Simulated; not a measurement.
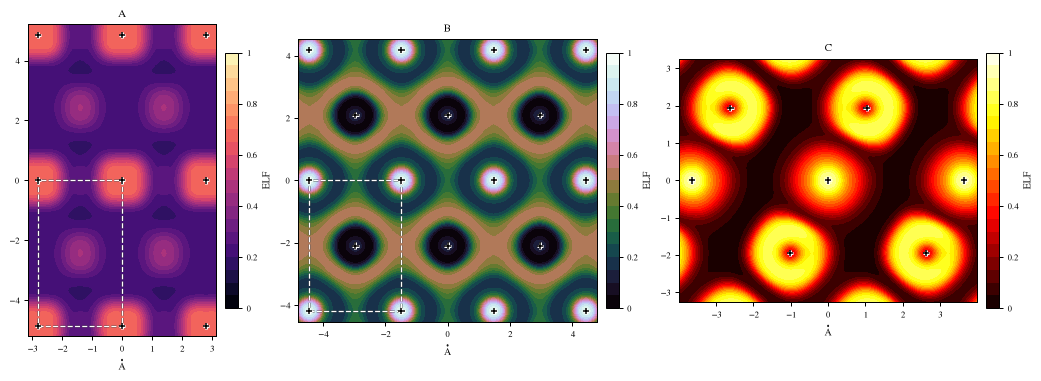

The electron localisation function of 3 systems, each on a plane through atoms (crosses mark nuclei in the plane).

All numbers below come from Kohn-Sham DFT of a periodic cell, PBE0, built-in PAW.

System 1: AlCu, the (011̄) plane of the conventional cell. Space group Pm-3m; a cell that goes back to a database of computed crystals (as listed there, or changed since), not necessarily the ambient phase; computed pressure about 2 GPa in this cell.

```yaml
crystal:
  lattice:
    - [2.95700, 0.00000, 0.00000]
    - [0.00000, 2.95700, 0.00000]
    - [0.00000, 0.00000, 2.95700]
  atoms:
    - { symbol: Cu, position: [0.50000, 0.50000, 0.50000] }
    - { symbol: Al, position: [0.00000, 0.00000, 0.00000] }
```

System 2: Pt, the (010) plane of the conventional cell. Space group P6₃/mmc; a cell that goes back to a database of computed crystals (as listed there, or changed since), not necessarily the ambient phase; computed pressure about −17 GPa in this cell.

```
CELL_PARAMETERS angstrom
2.79699 0.00000 0.00000
-1.39850 2.42227 0.00000
0.00000 0.00000 4.85520
ATOMIC_POSITIONS crystal
Pt 0.33333 0.66667 0.25000
Pt 0.66667 0.33333 0.75000
```

System 3: CdO2, the (110) plane of the conventional cell. Space group P-3m1; a cell that goes back to a database of computed crystals (as listed there, or changed since), not necessarily the ambient phase.

```yaml
crystal:
  lattice:
    - [3.36398, 0.00000, 0.00000]
    - [-1.68199, 2.91329, 0.00000]
    - [0.00000, 0.00000, 3.64731]
  atoms:
    - { symbol: Cd, position: [0.00000, 0.00000, 0.00000] }
    - { symbol: O, position: [0.33333, 0.66667, 0.28243] }
    - { symbol: O, position: [0.66667, 0.33333, 0.71757] }
```

### Match each panel to its system.

Panel A is system 2, Pt: the plane holds Pt. Pt–Pt (2.80 Å): the ELF is about 0.30 at the midpoint; no localised pair shows between them. Panel B is system 1, AlCu: the plane holds Cu and Al. Al–Cu (2.56 Å): the ELF is about 0.40 at the midpoint. Panel C is system 3, CdO2: the plane holds Cd and O. Cd–O (2.20 Å): the ELF peaks at about 0.85 in the valence shell of O, 0.6 Å from its nucleus, and drops to about 0.15 between the two atoms (no shared electron pair shows on this line).

Wall-clock times: PBE0 single point (2 runs, 2 atoms), 19 to 72 s each on 2 threads, plus one NVIDIA H100 GPU for one of the runs; PBE0 cell relaxation (3 atoms), 3.2 min on one NVIDIA H100 GPU, with 2 threads. They ran on 2 threads of AMD EPYC 7R13 (Zen 3) or Intel Xeon at 2.5 GHz (Skylake/Cascade Lake), plus one NVIDIA H100 GPU for 2 of the runs. Each time covers all that its run computed. The hosts were shared with other jobs. The program was a development build.
